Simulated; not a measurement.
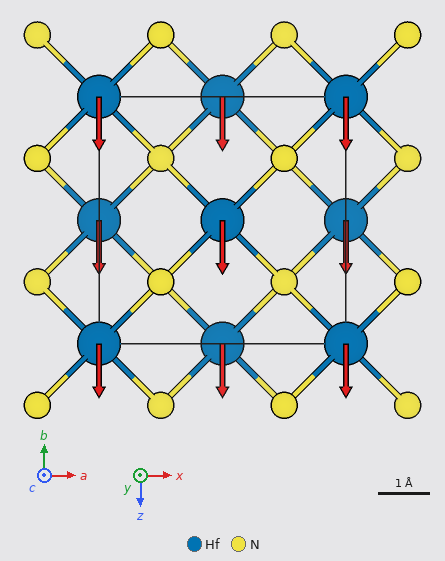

Crystalline HfN (F-43m): the whole Hf sublattice is shifted rigidly, along Cartesian [0 0 1], all else fixed. The picture shows the reference cell. The red arrows give the direction of positive displacement. The picture is a ball-and-stick view of the conventional cell (4 times the calculation's cell), seen along the c axis. Lengths and directions refer to the drawn axes.

All numbers below come from an electronic-structure code, DFT r2SCAN, scalar-relativistic, plane waves, PAW. (plane-wave cutoff 500 eV; k-point mesh 16 × 16 × 16; occupations gaussian; smearing width 0.15 eV; no spin polarisation). Energies (free energies at the smearing named) are counted from the cell as listed in its source, which wasn't relaxed.

```
CELL_PARAMETERS angstrom
0.00000 2.45482 2.45482
2.45482 0.00000 2.45482
2.45482 2.45482 0.00000
ATOMIC_POSITIONS crystal
Hf 0.00000 0.00000 0.00000
N 0.75000 0.75000 0.75000
```

Question: What energies does the calculation give (the displacement: −0.1000, −0.0750, −0.0500, −0.0250, 0.0000, 0.0250, 0.0500, 0.0750, 0.0875, 0.1000 Å)?

Answer:
```csv
displacement (Å),energy change (meV/cell)
−0.1000,58.9
−0.0750,33.1
−0.0500,14.8
−0.0250,3.7
0.0000,0.0
0.0250,3.7
0.0500,14.8
0.0750,33.1
0.0875,45.1
0.1000,58.9
```

Points that are alike by symmetry were computed once.

Of the computed points the lowest is at the displacement 0.00 Å, 0.0 meV/cell. The end points stand at 58.9 meV/cell (−0.10 Å) and 58.9 meV/cell (0.10 Å). A fit over the points gives a curvature at zero of about 12 eV/Å² per cell. The well is symmetric. At the highest point the shortest interatomic distance is 2.07 Å, against 2.13 Å in the reference. The distortion takes the space group from F-43m to Imm2.

Run times: 6 of the runs behind this (r2SCAN single point; inputs of 2 atoms) took 71 s to 2.2 min of wall time each (median 2.1 min), on one thread of AMD EPYC (Zen 3) or Intel Xeon at 2.5 GHz (Skylake/Cascade Lake). Launch command: `dft run input.yaml --threads 1 --pin off --max-ram 2560MiB --backend cpu --events-out ev --progress --plain --runs-dir out`. The hosts were shared, so the times are rough. The program was a development build.
